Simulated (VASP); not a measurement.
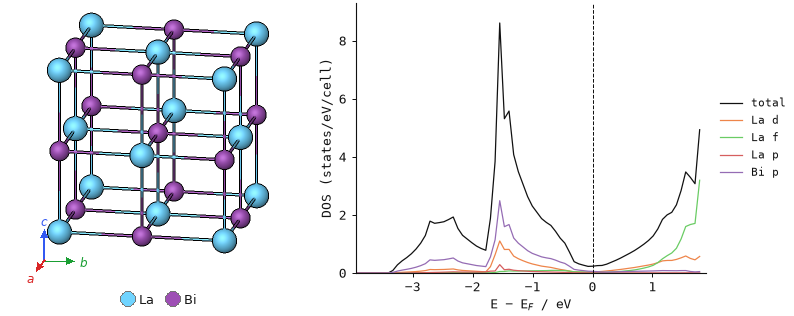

Density of states, beside the structure. Energies are counted from the Fermi level. The partial curves are projected inside the PAW spheres; the rest of the total lies in parts that aren't drawn and between the spheres.

Calculation on rocksalt LaBi, space group Fm-3m (No. 225), 2 atoms in the primitive cell; cubic a = 6.554 Å.

Method: PBEsol, VASP PAW PBE potentials, release 64 (La, Bi_d), no spin polarisation, no spin-orbit coupling, 10×10×10 k mesh in the self-consistent step, 520 eV cutoff, Methfessel-Paxton smearing of 0.1 eV (VASP 6.6.1).

Q: What is the density of states at the Fermi level?

A: It is a metal. The density of states at the Fermi level is about 0.27 per eV and cell (mean within 0.25 eV), or 0.13 per atom.

Q: Where is the tallest peak in the window, and which states make it?

A: The tallest peak in the window is at −1.5 eV; by projected weight it is Bi p (62 %) and La d (30 %).

Q: Which states dominate at the Fermi level?

A: By projected weight, the states within 0.3 eV of the Fermi level are Bi p (45 %), La d (31 %) and La f (22 %).

The density of states was taken on a 15×15×15 mesh with the tetrahedron method. The PAW data sets were made with another functional. Spin-orbit coupling is left out, which matters for Bi and La. The cell was derived from a database entry in an earlier step, so it needn't be the measured one.

The VASP run behind this (2 atoms in its input) took 27 s of wall time on 4 MPI ranks of Intel Xeon 6975P-C (Granite Rapids). Command: `mpirun -np 4 vasp_std > vasp.out`. The host was shared with other jobs.
